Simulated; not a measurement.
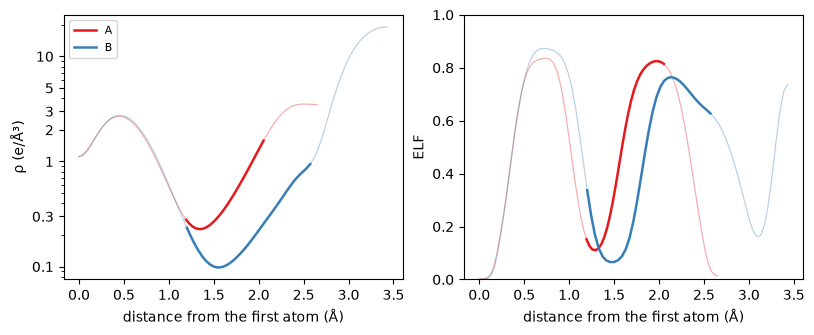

Figure 1: Sr$_{2}$IN. Valence charge density (pseudo) and electron localisation function along straight lines between neighbouring atoms. Thin, pale parts lie inside the atomic spheres.

Space group R-3m; started from the measured structure prototype, which need not be the ambient phase.

Method: DFT, PBE-D4, plane waves, PAW.

Core electrons are frozen (PAW), and the valence fields are smoothed inside the atomic spheres.

Input file:

```
crystal:
  lattice:
    - [1.9871764241, 1.1472968434, 7.6976402037]
    - [-1.9871764241, 1.1472968434, 7.6976402037]
    - [0.0, -2.2945936868, 7.6976402037]
  atoms:
    - { symbol: Sr, position: [0.2236341763, 0.2236341763, 0.2236341763] }
    - { symbol: Sr, position: [0.7763658237, 0.7763658237, 0.7763658237] }
    - { symbol: I, position: [0.0, 0.0, 0.0] }
    - { symbol: "N", position: [0.5, 0.5, 0.5] }
kpoints:
  mp_grid: { grid: [8, 8, 8] }
hamiltonian:
  xc: pbe
  dispersion: d4
scf:
  occupations: { method: fermi_dirac, width: 0.02 }
relax:
  f_tol: 0.005
  cell: {}
output:
  write_density: true
  write_potential: true
  elf: true
  volumetric_format: npy
```

Command:

```sh
dft run input.yaml --threads 2 --pin off --max-ram 2211MiB --backend cpu --events-out ev --progress --plain --runs-dir out
```

Below, planes, directions and counts refer to the conventional cell (a = 3.98 Å, b = 3.98 Å, c = 23.17 Å, α = 90.00°, β = 90.00°, γ = 120.00°).

The fields are those of the relaxed geometry.

Question: Which curve belongs to which contact (Sr–I and Sr–N)? The first atom named is at distance zero.

Answer: Curve A: Sr–N (2.65 Å): ρ is about 0.23 e/Å³ halfway; the ELF is about 0.10 at the midpoint (an ionic contact with no shared pair). Curve B: Sr–I (3.43 Å): ρ at the midpoint is about 0.11 e/Å³, with its minimum of 0.1 e/Å³ about 1.5 Å from Sr; the ELF peaks at about 0.75 in the valence shell of I, 1.3 Å from its nucleus, and drops to about 0.05 between the two atoms (an ionic contact with no shared pair).

The PBE-D4 relaxation behind this (4 atoms in its input) needed 64 s on 2 threads of Arm Neoverse N1, with a peak memory of 0.47 GiB. The host was shared, so the time is rough. The program was a development build.
